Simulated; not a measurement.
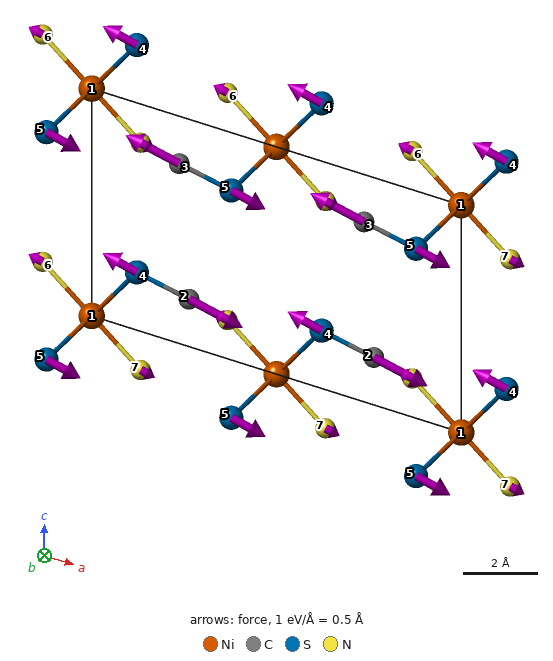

Starting geometry of solid NiC$_{2}$S$_{2}$N$_{2}$ (set up in C2/m) (coarse preliminary run) with the computed forces as purple arrows. A ball-and-stick model of the conventional cell (2 times the calculation's cell), seen along the b axis. Lengths and directions refer to the drawn axes.

The calculation used DFT PBE+D3(BJ), scalar-relativistic, plane waves, PAW. Set-up: plane-wave cutoff 420 eV; k-point mesh 6 × 6 × 4; occupations gaussian; smearing width 0.1 eV; collinear spin; cell and atoms relaxed; force threshold 0.05 eV/Å; at most 70 steps.

Is this structure relaxed? If not, where do the atoms go?

Answer. It isn't relaxed: the largest force vector, on C atoms, is 3.31 eV/Å. The final displacements follow the starting forces only in part (cosine between the two patterns 0.55). The largest moves relative to the cell, 0.067 Å, are those of S4 and S5. S4 goes along [−1 0 3]. Largest moves by element: S 0.067 Å, C 0.037 Å, N 0.022 Å. Ni stays in place. Cell: a 10.507 → 10.404 Å (−1.0 %), b 3.619 → 3.614 Å (−0.1 %), c 6.163 → 6.083 Å (−1.3 %), β 107.5° → 107.0°. Volume −2.1 %. Near-neighbour distances that change, for instance: C2–S4 1.590 → 1.649 Å, Ni1–N6 1.978 → 1.931 Å, C2–N6 1.189 → 1.173 Å, Ni1–S4 2.484 → 2.490 Å. The space group stays C2/m (No. 12). Over 5 accepted moves (6 points after the start) the energy falls by 23.1 meV per atom. Largest force component: 3.3 eV/Å at the start, 0.031 eV/Å at the end. The pressure goes from 0.60 to −0.11 GPa. At 1 point the geometry stayed and the basis and grid were re-selected for the new cell (energy shift of 0.5 meV per atom at most each time).

Timing: the PBE+D3(BJ) cell relaxation behind this (7 atoms in its input) took 65 s of wall time on 2 threads of Arm Neoverse V2, with a peak memory of 0.61 GiB. Command: `dft run input.yaml --threads 2 --pin off --max-ram 5120MiB --backend cpu --events-out ev --progress --plain --runs-dir out`. The host was shared, and the program was a development build.
